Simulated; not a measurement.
**Zr$_{7}$GaO$_{16}$ (cell with a defect): density, localisation and related maps**

Input

```
crystal:
  lattice:
    - [4.2511900154, 0.0, 5.2149601227]
    - [-5.1282114575, 5.2112568418, 0.0073775763]
    - [-5.1282114575, -5.2112568418, 0.0073775763]
  atoms:
    - { symbol: Ga, position: [0.7906129401, 0.0122793711, 0.0555229097], spin: 0.125 }
    - { symbol: Zr, position: [0.7906129401, 0.5122793711, 0.5555229097] }
    - { symbol: Zr, position: [0.2906129401, 0.5555229097, 0.0122793711] }
    - { symbol: Zr, position: [0.2906129401, 0.0555229097, 0.5122793711] }
    - { symbol: Zr, position: [0.7093870599, 0.9444770903, 0.4877206289] }
    - { symbol: Zr, position: [0.7093870599, 0.4444770903, 0.9877206289] }
    - { symbol: Zr, position: [0.2093870599, 0.4877206289, 0.4444770903] }
    - { symbol: Zr, position: [0.2093870599, 0.9877206289, 0.9444770903] }
    - { symbol: O, position: [0.8412524397, 0.9673300269, 0.8038961836], spin: 0.125 }
    - { symbol: O, position: [0.8412524397, 0.4673300269, 0.3038961836] }
    - { symbol: O, position: [0.3412524397, 0.8038961836, 0.4673300269] }
    - { symbol: O, position: [0.3412524397, 0.3038961836, 0.9673300269] }
    - { symbol: O, position: [0.0203441973, 0.3633429517, 0.105615859], spin: 0.125 }
    - { symbol: O, position: [0.0203441973, 0.8633429517, 0.605615859] }
    - { symbol: O, position: [0.4796558027, 0.894384141, 0.1366570483], spin: 0.125 }
    - { symbol: O, position: [0.4796558027, 0.394384141, 0.6366570483] }
    - { symbol: O, position: [0.5203441973, 0.605615859, 0.3633429517] }
    - { symbol: O, position: [0.5203441973, 0.105615859, 0.8633429517], spin: 0.125 }
    - { symbol: O, position: [0.9796558027, 0.1366570483, 0.394384141], spin: 0.125 }
    - { symbol: O, position: [0.9796558027, 0.6366570483, 0.894384141] }
    - { symbol: O, position: [0.6587475603, 0.6961038164, 0.0326699731], spin: 0.125 }
    - { symbol: O, position: [0.6587475603, 0.1961038164, 0.5326699731] }
    - { symbol: O, position: [0.1587475603, 0.5326699731, 0.6961038164] }
    - { symbol: O, position: [0.1587475603, 0.0326699731, 0.1961038164], spin: 0.125 }
  host:
    lattice:
      - [5.1282114575, 0.0, -0.0073775763]
      - [0.0, 5.2112568418, 0.0]
      - [-0.877021442, 0.0, 5.222337699]
    atoms:
      - { symbol: Zr, position: [0.7228106593, 0.9567564613, 0.7906129401] }
      - { symbol: Zr, position: [0.7228106593, 0.5432435387, 0.2906129401] }
      - { symbol: Zr, position: [0.2771893407, 0.4567564613, 0.7093870599] }
      - { symbol: Zr, position: [0.2771893407, 0.0432435387, 0.2093870599] }
      - { symbol: O, position: [0.0700262292, 0.1634338433, 0.8412524397] }
      - { symbol: O, position: [0.0700262292, 0.3365661567, 0.3412524397] }
      - { symbol: O, position: [0.5513853866, 0.2577270926, 0.0203441973] }
      - { symbol: O, position: [0.4486146134, 0.7577270926, 0.4796558027] }
      - { symbol: O, position: [0.5513853866, 0.2422729074, 0.5203441973] }
      - { symbol: O, position: [0.4486146134, 0.7422729074, 0.9796558027] }
      - { symbol: O, position: [0.9299737708, 0.6634338433, 0.6587475603] }
      - { symbol: O, position: [0.9299737708, 0.8365661567, 0.1587475603] }
basis:
  ecutwfc: 420
  xc_grid: 2
kpoints:
  mp_grid: { grid: [2, 2, 2], shift: [0.5, 0.5, 0.5] }
hamiltonian:
  xc: pbesol
scf:
  occupations: { method: gaussian, width: 0.02 }
  lower_state_search: "off"
output:
  forces: true
  stress: false
  eigenvalues: true
  populations: true
  charged_corrections:
    defect_position: [0.79061294, 0.01227937, 0.05552291]
    epsilon: [[23.2215, 0.0, 1.1992], [0.0, 21.386, 0.0], [1.1992, 0.0, 17.0449]]
  write_density: true
  write_potential: true
  elf: true
  volumetric_format: npy
magnetization:
  spin_polarized: true
relax:
  adjacent_minimum: "off"
  f_tol: 0.03
  max_steps: 40
```

Launched as:

```sh
dft run input.yaml --threads 8 --pin off --max-ram 16384MiB --backend cpu --events-out ev --progress --plain --runs-dir out
```

The fields are those of the run's last geometry, not of the input's.

Spin-polarised.

The calculation used DFT PBEsol, scalar-relativistic, plane waves, PAW.

In a PAW calculation such maps are meaningful between the atoms, not at the nuclei.

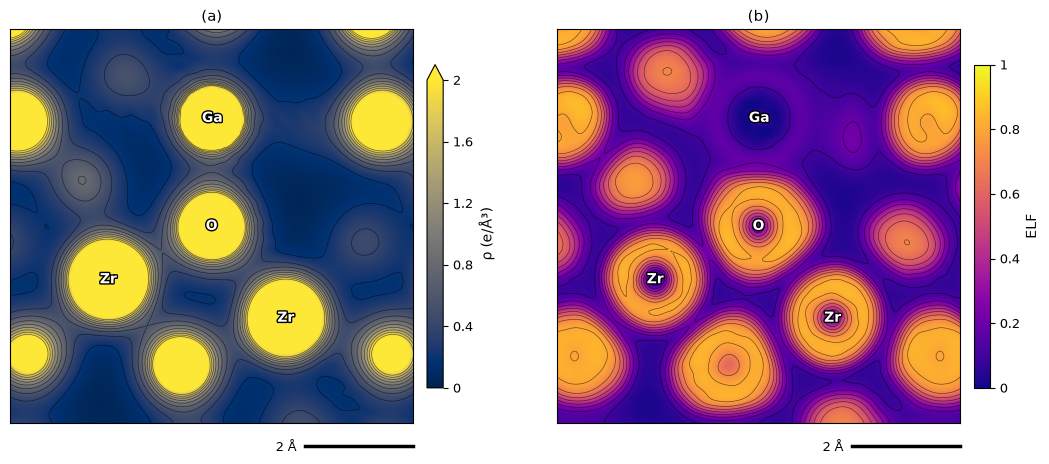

Figure 1. (a) valence charge density (pseudo); (b) electron localisation function on the (001) plane of the calculation cell.

**Interpret the plot.**

- The plane passes through Ga, Zr and O nuclei.
- Atoms just off the plane (Zr, 0.5 Å away and O, 0.3 Å away) can leave unmarked features too.
- Ga–O (1.99 Å): the density is about 0.6 e/Å³ at the midpoint; the ELF peaks at about 0.85 in the valence shell of O, 0.6 Å from its nucleus, and is about 0.35 at the midpoint.
- Between the atoms the lowest density in this plane is 0.05 e/Å³.
- The features right at Zr lie inside the PAW spheres, where the map follows smoothed inner orbitals and isn't to be read closely.

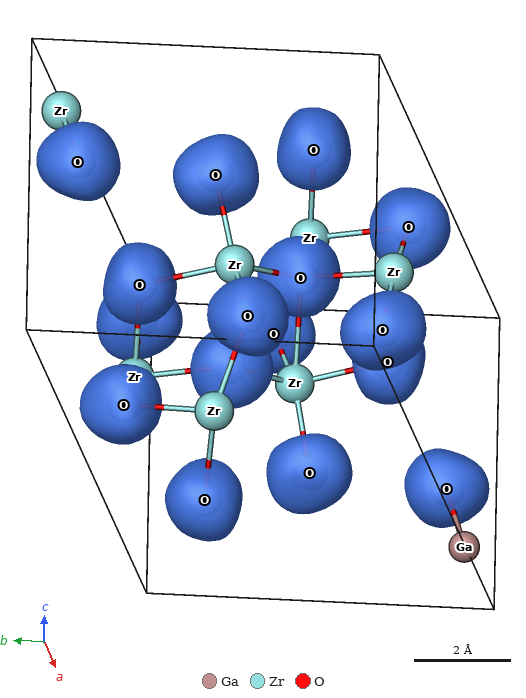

Figure 2. Isosurface of the ELF at 0.7 (blue), seen at an oblique angle. Only the valence region is drawn (cores and ρ < 0.01 e/Å³ removed). Sticks mark near contacts.

**Identify the bonds, lone pairs and shells in this picture.**

The surface consists of 16 regions wrapped around O (the valence shell of each), counted in one cell of 24 atoms. Any copies at cell faces, edges or corners count once.


Ga–O (1.92 Å): the ELF peaks at about 0.85 in the valence shell of O, 0.6 Å from its nucleus, and is about 0.35 at the midpoint. Zr–O (2.02 Å): the ELF peaks at about 0.85 in the valence shell of O, 0.6 Å from its nucleus, and drops to about 0.25 between the two atoms (no shared electron pair shows on this line).

**Does the calculation give a band gap?**

It has no gap at the Fermi level in this calculation.

Time and hardware: the PBEsol relaxation behind this (24 atoms in its input) took 61 s of wall time on 8 threads of Intel Xeon Platinum 8581C (Emerald Rapids), with a peak memory of 1.6 GiB. The machine was shared, so the time is rough. The program was a development build.
